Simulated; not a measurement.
# Run report: Ba$_{8}$Ti$_{8}$O$_{25}$ (charge −1), single-point calculation (part 2 of 2)

Continued. System: Ba$_{8}$Ti$_{8}$O$_{25}$ (defect cell, 41 atoms in the cell, total charge −1). Method: DFT PBE, scalar-relativistic, plane waves, PAW, spin-polarised; cutoff 420 eV, 2×2×2 k-mesh, Gaussian smearing of 0.05 eV, collinear spins. The structure derives from an entry of the Crystallography Open Database.

Output, continued
```
  k-point 1 ↑: bands = ["-45.7049", "-45.6612", "-45.6037", "-45.5256", "-45.4907", "-45.4768", "-45.4725", "-45.4604", "-22.1397", "-22.1151", "-22.0230", "-21.9909", "-21.9709", "-21.9532", "-21.9301", "-21.9173", "-21.8981", "-21.8600", "-21.8412", "-21.8295", "-21.8284", "-21.8276", "-21.8247", "-21.8046", "-21.7943", "-21.7896", "-21.7818", "-21.7755", "-21.7660", "-21.7595", "-21.7305", "-21.7210", "-14.2655", "-14.2379", "-14.1370", "-14.1346", "-14.1298", "-14.1278", "-14.0555", "-14.0383",
      "-11.2231", "-6.6691", "-6.4580", "-6.4229", "-6.3481", "-6.2998", "-6.2095", "-6.0623", "-5.7333", "-5.7156", "-5.7005", "-5.6836", "-5.6702", "-5.6218", "-5.6050", "-5.6024", "-5.5864", "-5.5798", "-5.5659", "-5.5485", "-5.5267", "-5.5181", "-5.5103", "-5.4761", "-4.4760", "-0.0301", "0.0792", "0.1379", "0.2417", "0.3011", "0.3268", "0.4558", "0.4983", "0.5545", "0.5558", "0.5741", "0.5862", "0.5898", "0.6029", "0.6318",
      "0.6596", "0.6685", "0.6810", "0.7191", "0.7491", "0.7658", "0.7953", "0.8203", "0.8666", "4.3546", "5.0483", "5.6947", "6.3049", "6.3558", "6.4836", "6.4986", "6.5380", "6.5928", "6.7078", "6.8110", "6.8241", "6.9137", "7.0522", "7.2562", "7.2917", "7.3548", "7.3778", "7.4065", "7.4422", "7.4842", "7.5080", "7.5453", "7.5789", "7.6262", "7.6460", "7.8827", "7.9140", "7.9898", "8.0058", "8.0403",
      "8.0469", "8.0881", "8.1048", "8.1130", "8.1247", "8.1841", "8.2393", "8.2860", "8.4547", "8.5347", "8.5954", "8.7592", "8.8103", "8.9358", "8.9521", "8.9720", "9.0036", "9.0274", "9.0574", "9.0812", "9.1047", "9.1379", "9.2458", "9.2766", "9.3487", "9.3744", "9.4077", "9.5180", "9.5526", "9.6318", "9.6988", "9.7577", "9.7822", "9.8424", "9.8475", "9.9012", "9.9035", "9.9414", "9.9499", "10.3017",
      "10.3522", "10.3769", "10.4065", "13.0167", "13.1345", "13.3468", "13.4200", "13.6836", "13.7174", "13.7242", "13.7793", "13.8807", "14.1969", "14.3996", "14.4256", "14.4532", "14.4797", "14.5107", "14.5437", "14.5721", "14.6403", "14.6947", "14.7044", "14.7578", "14.9086", "14.9578", "14.9899", "15.1013", "15.1580", "15.3240", "15.5819", "15.6136", "15.6881", "15.8317", "16.0142", "16.2079", "16.3705", "16.4796", "16.6643", "16.7598",
      "16.8685", "17.0681", "17.4499", "17.5442", "17.5796", "17.6387"]
  k-point 2 ↑: bands = ["-45.7050", "-45.6611", "-45.6037", "-45.5256", "-45.4907", "-45.4769", "-45.4725", "-45.4604", "-22.1698", "-22.0843", "-22.0229", "-21.9872", "-21.9677", "-21.9517", "-21.9354", "-21.9182", "-21.8878", "-21.8589", "-21.8364", "-21.8346", "-21.8306", "-21.8230", "-21.8206", "-21.8165", "-21.8086", "-21.7996", "-21.7948", "-21.7784", "-21.7490", "-21.7453", "-21.7301", "-21.7206", "-14.2472", "-14.2372", "-14.1483", "-14.1388", "-14.1331", "-14.1154", "-14.0628", "-14.0465",
      "-11.2285", "-6.5313", "-6.4541", "-6.3769", "-6.3675", "-6.3506", "-6.3426", "-5.8736", "-5.7964", "-5.7370", "-5.6850", "-5.6714", "-5.6558", "-5.6503", "-5.6365", "-5.6273", "-5.6078", "-5.6009", "-5.5750", "-5.5523", "-5.5460", "-5.4866", "-5.4849", "-5.4786", "-4.5018", "0.0046", "0.0665", "0.0990", "0.1350", "0.1963", "0.4238", "0.4306", "0.4699", "0.4728", "0.5654", "0.5871", "0.5959", "0.6067", "0.6232", "0.6333",
      "0.6938", "0.6993", "0.7098", "0.7292", "0.7402", "0.7535", "0.7730", "0.8189", "1.0143", "4.3510", "4.8593", "5.7615", "6.2968", "6.3884", "6.5389", "6.5985", "6.6155", "6.7272", "6.8944", "7.0134", "7.0545", "7.0576", "7.0870", "7.1262", "7.2926", "7.3376", "7.3604", "7.3916", "7.4039", "7.4253", "7.4542", "7.5742", "7.6437", "7.6543", "7.7191", "7.7282", "7.7544", "7.7791", "7.8674", "7.9459",
      "7.9511", "8.0271", "8.0580", "8.0655", "8.1213", "8.1678", "8.2039", "8.2193", "8.4432", "8.6129", "8.6381", "8.6946", "8.7147", "8.7953", "8.9136", "8.9259", "8.9866", "9.0203", "9.0628", "9.0927", "9.1606", "9.2616", "9.2850", "9.3255", "9.3405", "9.3648", "9.4050", "9.5064", "9.5894", "9.6977", "9.7848", "9.8382", "9.8511", "9.8646", "9.8849", "9.8924", "9.9260", "9.9441", "10.0042", "10.0368",
      "10.2056", "10.3445", "10.3801", "13.0059", "13.4472", "13.5923", "13.6534", "13.7073", "13.7264", "13.7710", "13.8287", "13.8596", "13.9005", "14.2599", "14.3738", "14.4494", "14.4577", "14.4994", "14.5462", "14.5764", "14.6083", "14.6210", "14.6995", "14.7338", "14.7904", "14.8984", "14.9879", "15.0528", "15.1522", "15.3326", "15.6484", "15.6967", "15.7218", "15.9709", "16.2158", "16.2935", "16.3205", "16.4531", "16.4998", "16.7084",
      "16.8872", "16.9552", "17.2956", "17.3986", "17.5979", "17.6574"]
  k-point 7 ↓: bands = ["-45.7050", "-45.6612", "-45.6040", "-45.5258", "-45.4911", "-45.4771", "-45.4727", "-45.4609", "-22.1397", "-22.1151", "-22.0153", "-21.9867", "-21.9660", "-21.9457", "-21.9332", "-21.9228", "-21.8882", "-21.8676", "-21.8358", "-21.8344", "-21.8311", "-21.8293", "-21.8209", "-21.8097", "-21.8042", "-21.7788", "-21.7775", "-21.7721", "-21.7610", "-21.7511", "-21.7474", "-21.7463", "-14.1665", "-14.1625", "-14.1601", "-14.1463", "-14.1343", "-14.1332", "-14.1205", "-14.1145",
      "-11.2150", "-6.5842", "-6.2282", "-6.1985", "-6.1865", "-6.1703", "-6.1498", "-6.1282", "-5.9694", "-5.8506", "-5.7181", "-5.7040", "-5.6720", "-5.6629", "-5.6578", "-5.6454", "-5.6343", "-5.6006", "-5.5975", "-5.5890", "-5.5822", "-5.5709", "-5.5614", "-5.5427", "-4.4947", "0.0828", "0.2527", "0.2765", "0.2883", "0.2990", "0.3032", "0.3132", "0.3256", "0.3288", "0.3619", "0.3640", "0.3735", "0.3903", "0.4169", "0.4328",
      "0.7424", "0.8095", "0.8511", "0.8816", "0.9247", "0.9323", "0.9372", "0.9448", "0.9635", "4.4005", "5.0887", "5.6435", "6.5466", "6.7113", "6.7566", "6.7843", "6.8026", "6.9984", "7.0323", "7.0539", "7.1937", "7.2986", "7.3597", "7.3868", "7.4175", "7.4311", "7.4784", "7.4832", "7.5131", "7.5326", "7.5489", "7.5676", "7.5773", "7.6031", "7.6145", "7.6992", "7.7440", "7.8900", "7.9273", "7.9823",
      "7.9924", "8.0259", "8.0574", "8.0768", "8.0810", "8.0995", "8.1248", "8.1383", "8.1514", "8.1847", "8.1905", "8.1998", "8.2071", "8.2238", "8.2835", "8.2955", "8.3749", "8.8826", "8.9742", "9.2616", "9.3510", "9.5297", "9.6176", "9.6344", "9.6523", "9.6634", "9.6806", "9.7076", "9.7138", "9.7365", "9.7481", "9.7545", "9.7773", "9.8032", "9.8099", "9.8207", "9.8298", "9.8329", "9.8347", "9.8794",
      "9.9121", "10.0506", "10.2141", "13.5900", "13.6833", "13.9142", "13.9469", "13.9511", "13.9966", "14.0098", "14.0507", "14.0752", "14.0794", "14.1094", "14.1321", "14.1359", "14.1441", "14.1667", "14.1821", "14.1850", "14.1925", "14.2035", "14.2124", "14.2234", "14.3228", "14.3461", "15.0484", "15.5472", "16.2243", "16.6851", "16.7074", "16.7332", "16.7703", "16.8322", "16.8456", "16.8654", "16.8852", "16.9273", "16.9337", "16.9472",
      "16.9799", "16.9844", "16.9995", "17.0918", "17.5430", "17.6256"]
--- Löwdin populations: 41 sites ---
  site symbol       q [e]    m [muB]
     0     Ba      8.2244    -0.0000
     1     Ba      8.2278    -0.0000
     2     Ba      8.2256    -0.0000
     3     Ba      8.2277    -0.0000
     4     Ba      8.2251    -0.0000
     5     Ba      8.2261    -0.0000
     6     Ba      8.2263    -0.0000
     7     Ba      8.2255    -0.0000
     8     Ti     10.8666    -0.0003
     9     Ti     10.8717    -0.0003
    10     Ti     10.8502    -0.0000
    11     Ti     10.8445    -0.0000
    12     Ti     10.8798    -0.0005
    13     Ti     10.8827    -0.0005
    14     Ti     10.8556    -0.0003
    15     Ti     10.8575    -0.0003
    16      O      6.8902     0.0000
    17      O      6.9022     0.0000
    18      O      6.8690     0.0000
    19      O      6.8611     0.0000
    20      O      6.9148     0.0000
    21      O      6.9093     0.0000
    22      O      6.8435     0.0000
    23      O      6.8568     0.0000
    24      O      6.9062     0.0000
    25      O      6.8795     0.0000
    26      O      6.4677     0.0000
    27      O      6.8051     0.0000
    28      O      6.9274     0.0000
    29      O      6.8877     0.0000
    30      O      6.8959     0.0000
    31      O      6.8645     0.0000
    32      O      6.8729     0.0000
    33      O      6.8743     0.0000
    34      O      6.8721     0.0000
    35      O      6.8700     0.0000
    36      O      6.8952     0.0000
    37      O      6.9026     0.0000
    38      O      6.9009     0.0000
    39      O      6.9012     0.0000
    40      O      6.5192     0.0000
  spilling = 0.009155 (of n_electrons = 327.000000)
--- Bader charges: 41 sites ---
  site symbol  charge [e]  shift [e]    m [muB]
     0     Ba      1.5095     0.0000     0.0000
     1     Ba      1.5183     0.0000     0.0000
     2     Ba      1.5136     0.0000     0.0000
     3     Ba      1.5188     0.0000     0.0000
     4     Ba      1.5124     0.0000     0.0000
     5     Ba      1.5195     0.0000     0.0000
     6     Ba      1.5154     0.0000     0.0000
     7     Ba      1.5183     0.0000     0.0000
     8     Ti      2.1495     0.0041    -0.0002
     9     Ti      2.1443     0.0042    -0.0002
    10     Ti      2.1517     0.0051     0.0000
    11     Ti      2.1609     0.0050     0.0000
    12     Ti      2.1417     0.0038    -0.0004
    13     Ti      2.1374     0.0039    -0.0004
    14     Ti      2.1600     0.0046    -0.0002
    15     Ti      2.1580     0.0045    -0.0003
    16      O     -1.2693     0.0012     0.0000
    17      O     -1.2768     0.0011     0.0000
    18      O     -1.2563     0.0015     0.0000
    19      O     -1.2324     0.0016     0.0000
    20      O     -1.2840     0.0010     0.0000
    21      O     -1.2801     0.0011     0.0000
    22      O     -1.1951     0.0020     0.0000
    23      O     -1.2425     0.0017     0.0000
    24      O     -1.2759     0.0013     0.0000
    25      O     -1.2604     0.0014     0.0000
    26      O     -0.6491     0.0009     0.0000
    27      O     -1.2380     0.0022     0.0000
    28      O     -1.2846     0.0012     0.0000
    29      O     -1.2677     0.0014     0.0000
    30      O     -1.2709     0.0013     0.0000
    31      O     -1.2420     0.0018     0.0000
    32      O     -1.2515     0.0017     0.0000
    33      O     -1.2531     0.0017     0.0000
    34      O     -1.2498     0.0016     0.0000
    35      O     -1.2523     0.0017     0.0000
    36      O     -1.2670     0.0014     0.0000
    37      O     -1.2715     0.0013     0.0000
    38      O     -1.2744     0.0012     0.0000
    39      O     -1.2741     0.0012     0.0000
    40      O     -0.7102     0.0007     0.0000
  estimated error of the sums over rays = 5.7e-4 e
```

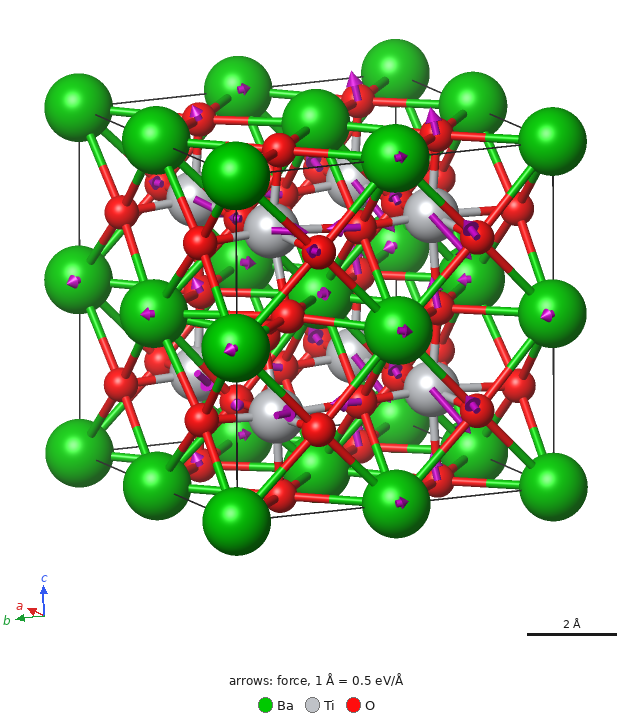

**Figure 1.** Forces on the atoms as pink arrows (ball-and-stick view of the cell of the calculation, seen at an oblique angle). The largest act on Ti14 (0.75 eV/Å); Ti10, Ti13 (0.69 eV/Å); Ti9 (0.68 eV/Å); Ti16 (0.46 eV/Å), among others. Atoms are counted from 1 in the order of the input and aren't labelled in the picture. The geometry is not a stationary point of this energy.

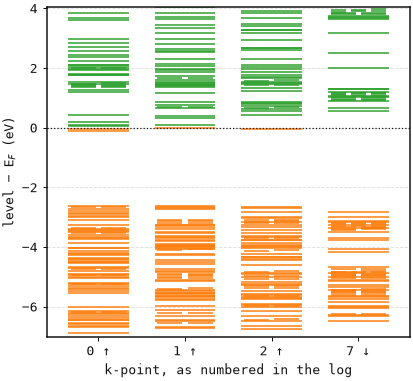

**Figure 2.** Kohn–Sham levels near the Fermi level (dotted) at the few k-points that the log prints; levels within 0.02 eV of each other stand side by side. The system is metallic on the full mesh.

The run was set up as follows.

The input
```yaml
crystal:
  lattice:
    - [7.971, 0.0, 0.0]
    - [0.0, 5.6738, 5.6903]
    - [0.0, -5.6738, 5.6903]
  atoms:
    - { symbol: Ba, position: [-0.0092918456, 0.0059152088, 0.0022116906] }
    - { symbol: Ba, position: [-0.0108382795, 0.0084991501, 0.5044183544], spin: 0.2 }
    - { symbol: Ba, position: [-0.0081732143, 0.5015160093, 0.0023123072] }
    - { symbol: Ba, position: [-0.0121355996, 0.4952886567, 0.5046317506], spin: 0.2 }
    - { symbol: Ba, position: [0.4969781158, 0.0057969381, 0.0049014012] }
    - { symbol: Ba, position: [0.4995180165, 0.0134013669, 0.5041079144] }
    - { symbol: Ba, position: [0.4972895499, 0.5013601241, 0.0044008029] }
    - { symbol: Ba, position: [0.5037217172, 0.4887357325, 0.505703836] }
    - { symbol: Ti, position: [0.2486313353, 0.2617013196, 0.2603556522] }
    - { symbol: Ti, position: [0.2493875266, 0.2613812755, 0.7635581245] }
    - { symbol: Ti, position: [0.228802984, 0.7622537305, 0.237267549] }
    - { symbol: Ti, position: [0.2534099068, 0.76341031, 0.7681327338] }
    - { symbol: Ti, position: [0.7512282454, 0.2580158637, 0.2578737264] }
    - { symbol: Ti, position: [0.749462425, 0.2575625074, 0.7623336751] }
    - { symbol: Ti, position: [0.7352752385, 0.7600718067, 0.2590277013] }
    - { symbol: Ti, position: [0.7521680983, 0.7595551604, 0.7608746995] }
    - { symbol: O, position: [-0.0102040925, 0.2465228378, 0.2469250929] }
    - { symbol: O, position: [-0.0118713597, 0.2457162767, 0.7489544218] }
    - { symbol: O, position: [-0.0060028745, 0.7450367965, 0.2409158217], spin: 0.2 }
    - { symbol: O, position: [-0.0146706215, 0.7469178183, 0.7563410639], spin: 0.2 }
    - { symbol: O, position: [0.4891840975, 0.2461134287, 0.2478062952] }
    - { symbol: O, position: [0.489628471, 0.2463311372, 0.7490108821] }
    - { symbol: O, position: [0.5086463584, 0.7480150781, 0.2212461954] }
    - { symbol: O, position: [0.4852532943, 0.7455228004, 0.7539605043] }
    - { symbol: O, position: [0.240104344, 0.2454135492, 0.4947257937] }
    - { symbol: O, position: [0.240930248, 0.2473108794, 0.9959870772] }
    - { symbol: O, position: [0.3411878576, 0.746491555, 0.4457170744], spin: 0.2 }
    - { symbol: O, position: [0.2407849041, 0.7445959063, 1.0014055424] }
    - { symbol: O, position: [0.7435936487, 0.2464961718, 0.493521324] }
    - { symbol: O, position: [0.7413465789, 0.2466328438, 0.9952803681] }
    - { symbol: O, position: [0.7402689195, 0.7464816643, 0.4931946095], spin: 0.2 }
    - { symbol: O, position: [0.7460878053, 0.7468806037, 0.9904901326] }
    - { symbol: O, position: [0.2398146336, 0.491930519, 0.2482275022] }
    - { symbol: O, position: [0.2419415941, 0.491153578, 0.7525303652] }
    - { symbol: O, position: [0.2377750368, 0.9929344593, 0.2448835538] }
    - { symbol: O, position: [0.2429814926, 0.9938177297, 0.7565009688] }
    - { symbol: O, position: [0.7447240588, 0.4906080287, 0.2473536182] }
    - { symbol: O, position: [0.7405628363, 0.4910140423, 0.74836543] }
    - { symbol: O, position: [0.7459705635, 0.9959309632, 0.2475508503] }
    - { symbol: O, position: [0.7394158685, 0.9952842678, 0.747540259] }
    - { symbol: O, position: [0.1819542377, 0.7477046161, 0.5322627307], spin: 0.2 }
magnetization:
  spin_polarized: true
total_charge: -1
basis:
  ecutwfc: 420
  fft_grid_basis: typed
kpoints:
  mp_grid: { grid: [2, 2, 2] }
hamiltonian:
  xc: pbe
  pseudopotentials: { kind: paw }
scf:
  occupations: { method: gaussian, width: 0.05 }
output:
  forces: true
  stress: false
  eigenvalues: true
  bader: true
  write_density: true
  volumetric_format: npy
  populations: true
```

Launched with:
```bash
dft run input.yaml --threads 4 --pin off --max-ram 10240MiB --backend cpu --events-out ev --progress --plain --runs-dir out
```

Key numbers

- outcome: converged
- electrons treated: 327
- free energy: −81826.7230 eV
- Fermi energy: 13.031 eV
- gap on the k-point mesh: none (metallic)
- net moment of the cell: 0.00 μB
- integrated absolute moment: 0.00 μB
- largest force (length of the vector): 0.751 eV/Å
- hardware: 4 threads of Intel Xeon @ 2.50GHz (Skylake/Cascade Lake), 16 GiB of memory available, shared host
- wall time: 3.2 min (CPU time 13 min)
- peak memory: 3.1 GiB

Remarks

The cell is charged and computed with a neutralising background, so its energy and pressure depend on the cell and aren't those of a real crystal.
